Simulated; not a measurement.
# Run report: AgPt$_{3}$, band-structure calculation (part 2 of 2)

The same run, continued: AgPt$_{3}$ (Pm-3m, 4 atoms in the cell); DFT, LDA, all-electron LAPW, scalar-relativistic, no spin polarisation; 9×9×9 k-mesh, Fermi–Dirac smearing of 0.08 eV. The structure derives from an entry of the Crystallography Open Database.

File dos.tsv
```
# E-E_F[eV]	g_bin_mean(E)[states/eV]	N(E)
# format = dft-dos/2
# fermi_ev = 27.068482
# fermi_mp_grid = 9 9 9
# fermi_mp_shift = 0 0 0
# tetrahedron_fermi_ev = 27.093090
# g_bin_mean(E): the states in a bin one row spacing wide, centred on E, divided by that spacing. States that the method places at a single energy (under output.dos.method: tetrahedron, those of a tetrahedron whose four corners have one energy) are counted whole in the row whose bin holds that energy (on the edge of two bins, in the lower row). The sum of g_bin_mean over a run of rows, times the row spacing, is the number of states from half a spacing under the first of them to half a spacing over the last (a plain sum, not the trapezoid rule).
-14.000000	0.000000e0	1.140000e2
-13.800000	0.000000e0	1.140000e2
-13.600000	0.000000e0	1.140000e2
-13.400000	0.000000e0	1.140000e2
-13.200000	0.000000e0	1.140000e2
-13.000000	0.000000e0	1.140000e2
-12.800000	0.000000e0	1.140000e2
-12.600000	0.000000e0	1.140000e2
-12.400000	0.000000e0	1.140000e2
-12.200000	0.000000e0	1.140000e2
-12.000000	0.000000e0	1.140000e2
-11.800000	0.000000e0	1.140000e2
-11.600000	0.000000e0	1.140000e2
-11.400000	0.000000e0	1.140000e2
-11.200000	0.000000e0	1.140000e2
-11.000000	0.000000e0	1.140000e2
-10.800000	0.000000e0	1.140000e2
-10.600000	0.000000e0	1.140000e2
-10.400000	0.000000e0	1.140000e2
-10.200000	0.000000e0	1.140000e2
-10.000000	0.000000e0	1.140000e2
-9.800000	1.486290e-2	1.140001e2
-9.600000	1.158176e-1	1.140125e2
-9.400000	1.608836e-1	1.140409e2
-9.200000	2.239760e-1	1.140791e2
-9.000000	2.633640e-1	1.141286e2
-8.800000	3.061720e-1	1.141852e2
-8.600000	3.537752e-1	1.142511e2
-8.400000	4.132816e-1	1.143276e2
-8.200000	4.746602e-1	1.144163e2
-8.000000	5.428854e-1	1.145178e2
-7.800000	6.374453e-1	1.146349e2
-7.600000	8.897647e-1	1.147781e2
-7.400000	1.084584e0	1.149823e2
-7.200000	2.276059e0	1.152855e2
-7.000000	2.025662e0	1.157571e2
-6.800000	2.453379e0	1.161642e2
-6.600000	4.827823e0	1.168559e2
-6.400000	6.822434e0	1.180706e2
-6.200000	6.150772e0	1.193993e2
-6.000000	6.143845e0	1.206079e2
-5.800000	6.463221e0	1.218956e2
-5.600000	5.224278e0	1.230328e2
-5.400000	5.307114e0	1.241298e2
-5.200000	5.425468e0	1.251809e2
-5.000000	5.689025e0	1.262729e2
-4.800000	5.883794e0	1.274251e2
-4.600000	6.456418e0	1.286418e2
-4.400000	5.175656e0	1.298597e2
-4.200000	5.991313e0	1.308854e2
-4.000000	7.853223e0	1.322743e2
-3.800000	1.049406e1	1.341522e2
-3.600000	7.083242e0	1.361676e2
-3.400000	5.214169e0	1.370971e2
-3.200000	4.787382e0	1.381689e2
-3.000000	7.588199e0	1.394100e2
-2.800000	5.891521e0	1.408510e2
-2.600000	5.014093e0	1.418267e2
-2.400000	4.061403e0	1.427715e2
-2.200000	3.778146e0	1.435245e2
-2.000000	4.333425e0	1.442779e2
-1.800000	5.105608e0	1.452925e2
-1.600000	4.376197e0	1.462225e2
-1.400000	4.331781e0	1.471090e2
-1.200000	6.077537e0	1.480689e2
-1.000000	6.978960e0	1.494377e2
-0.800000	8.344678e0	1.508907e2
-0.600000	7.248837e0	1.527377e2
-0.400000	3.198288e0	1.536360e2
-0.200000	3.534146e0	1.542167e2
0.000000	3.092614e0	1.549259e2
0.200000	3.492999e0	1.556027e2
0.400000	2.218858e0	1.561685e2
0.600000	2.301536e0	1.566149e2
0.800000	1.735095e0	1.570345e2
1.000000	1.415498e0	1.573356e2
1.200000	1.162351e0	1.575922e2
1.400000	7.276036e-1	1.577786e2
1.600000	6.033610e-1	1.579109e2
1.800000	4.980728e-1	1.580209e2
2.000000	5.076321e-1	1.581169e2
2.200000	7.314173e-1	1.582436e2
2.400000	9.570580e-1	1.584023e2
2.600000	1.319797e0	1.586323e2
2.800000	1.330552e0	1.589221e2
3.000000	1.095335e0	1.591449e2
3.200000	1.149600e0	1.593714e2
3.400000	1.122675e0	1.595994e2
3.600000	1.083852e0	1.598206e2
3.800000	1.056323e0	1.600335e2
4.000000	1.051202e0	1.602447e2
4.200000	9.863435e-1	1.604493e2
4.400000	9.209455e-1	1.606409e2
4.600000	8.301963e-1	1.608157e2
4.800000	7.977258e-1	1.609767e2
5.000000	7.817862e-1	1.611349e2
5.200000	7.949275e-1	1.612917e2
5.400000	7.629293e-1	1.614492e2
5.600000	1.132359e0	1.616119e2
5.800000	1.358995e0	1.619007e2
6.000000	1.002439e0	1.621262e2
6.200000	1.177988e0	1.623391e2
6.400000	1.084178e0	1.625668e2
6.600000	1.099946e0	1.627852e2
6.800000	1.156666e0	1.630089e2
7.000000	1.177769e0	1.632430e2
7.200000	1.315447e0	1.634905e2
7.400000	1.440266e0	1.637648e2
7.600000	1.458866e0	1.640631e2
7.800000	1.264517e0	1.643355e2
8.000000	1.228091e0	1.645807e2
```

File populations.tsv
```
# site	symbol	l	j	q
# orbitals = lowdin
# n_electrons = 281.000000
# spilling = 0.001885
# projection_atom_Ag: 1s2 2s2 2p6 3s2 3p6 3d10 4s2 4p6 4d10 5s1
# projection_atom_Pt: 1s2 2s2 2p6 3s2 3p6 3d10 4s2 4p6 4d10 4f14 5s2 5p6 5d9 6s1
0	Ag	0_1S	-	1.999998
0	Ag	0_2S	-	1.999945
0	Ag	0_3S	-	1.999078
0	Ag	0_4S	-	1.985341
0	Ag	0_5S	-	0.853342
0	Ag	1_2P	-	5.999999
0	Ag	1_3P	-	5.999974
0	Ag	1_4P	-	5.998840
0	Ag	2_3D	-	9.999983
0	Ag	2_4D	-	9.751728
1	Pt	0_1S	-	1.999999
1	Pt	0_2S	-	1.999990
1	Pt	0_3S	-	1.999892
1	Pt	0_4S	-	1.998902
1	Pt	0_5S	-	1.984343
1	Pt	0_6S	-	0.992464
1	Pt	1_2P	-	6.000000
1	Pt	1_3P	-	5.999997
1	Pt	1_4P	-	5.999971
1	Pt	1_5P	-	5.997651
1	Pt	2_3D	-	9.999998
1	Pt	2_4D	-	9.999980
1	Pt	2_5D	-	8.987578
1	Pt	3_4F	-	13.999977
2	Pt	0_1S	-	1.999999
2	Pt	0_2S	-	1.999990
2	Pt	0_3S	-	1.999892
2	Pt	0_4S	-	1.998902
2	Pt	0_5S	-	1.984343
2	Pt	0_6S	-	0.992464
2	Pt	1_2P	-	6.000000
2	Pt	1_3P	-	5.999997
2	Pt	1_4P	-	5.999971
2	Pt	1_5P	-	5.997651
2	Pt	2_3D	-	9.999998
2	Pt	2_4D	-	9.999980
2	Pt	2_5D	-	8.987578
2	Pt	3_4F	-	13.999977
3	Pt	0_1S	-	1.999999
3	Pt	0_2S	-	1.999990
3	Pt	0_3S	-	1.999892
3	Pt	0_4S	-	1.998902
3	Pt	0_5S	-	1.984343
3	Pt	0_6S	-	0.992464
3	Pt	1_2P	-	6.000000
3	Pt	1_3P	-	5.999997
3	Pt	1_4P	-	5.999971
3	Pt	1_5P	-	5.997651
3	Pt	2_3D	-	9.999998
3	Pt	2_4D	-	9.999980
3	Pt	2_5D	-	8.987578
3	Pt	3_4F	-	13.999977
```

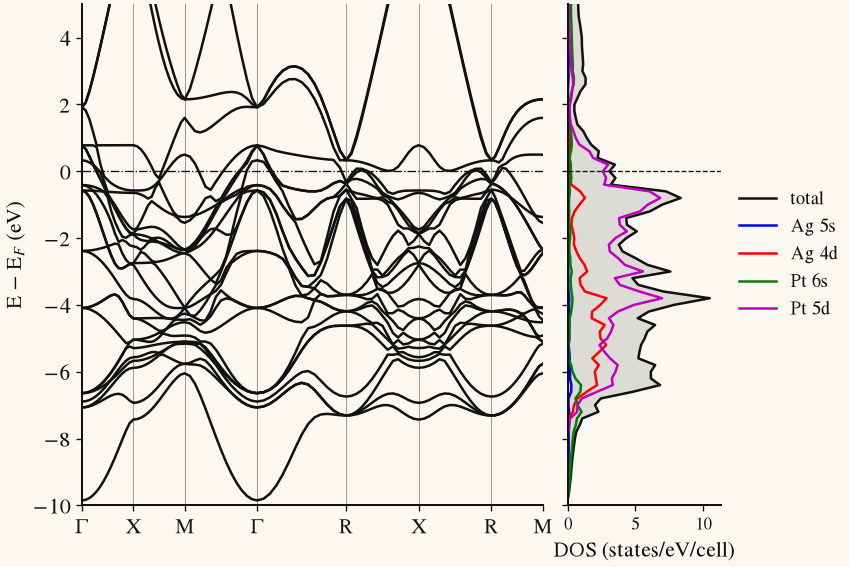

Band structure along Γ–X–M–Γ–R–X–R–M and density of states (projected on atomic shells), with energies from the Fermi level. Bands cross the Fermi level: a metal at this level of theory.

The run was set up as follows.

Input
```yaml
crystal:
  lattice:
    - [3.9, 0.0, 0.0]
    - [0.0, 3.9, 0.0]
    - [0.0, 0.0, 3.9]
  atoms:
    - { symbol: Ag, position: [0.0, 0.0, 0.0] }
    - { symbol: Pt, position: [0.0, 0.5, 0.5] }
    - { symbol: Pt, position: [0.5, 0.0, 0.5] }
    - { symbol: Pt, position: [0.5, 0.5, 0.0] }
kpoints:
  mp_grid: { grid: [9, 9, 9] }
  band_path:
    path:
      - [0.0, 0.0, 0.0]
      - [0.0, 0.5, 0.0]
      - [0.5, 0.5, 0.0]
      - [0.0, 0.0, 0.0]
      - [0.5, 0.5, 0.5]
      - [0.0, 0.5, 0.0]
      - [0.5, 0.5, 0.5]
      - [0.5, 0.5, 0.0]
    npoints: 14
scf:
  occupations: { method: fermi_dirac, width: 0.08 }
hamiltonian:
  xc: lda
  pseudopotentials: { kind: all_electron, lapw: { basis_error: 0.0005 } }
output:
  forces: true
  stress: true
  eigenvalues: true
  populations: true
  dos: { projected: true, de: 0.2, e_range: [-14, 8] }
```

Run as:
```bash
dft run input.yaml --threads 1 --pin off --max-ram 4096MiB --backend cpu --events-out ev --progress --plain --runs-dir out
```

Results in brief

```json
{"quantity": "outcome", "value": "converged"}
{"quantity": "space group (tolerance 0.01 Å)", "value": "Pm-3m (221)"}
{"quantity": "electrons in bands", "value": "155"}
{"quantity": "free energy", "value": "−1646562.4340 eV"}
{"quantity": "Fermi energy", "value": "27.068 eV"}
{"quantity": "pressure", "value": "2.31 GPa"}
{"quantity": "electronic character", "value": "metal"}
{"quantity": "largest force (length of the vector)", "value": "under 0.001 eV/Å"}
{"quantity": "hardware", "value": "1 thread of AMD EPYC (Zen 3), 16 GiB of memory available, shared host"}
{"quantity": "wall time", "value": "4.3 min"}
{"quantity": "peak memory", "value": "0.87 GiB"}
```

Notes

Spin–orbit coupling is left out, which matters for Pt.
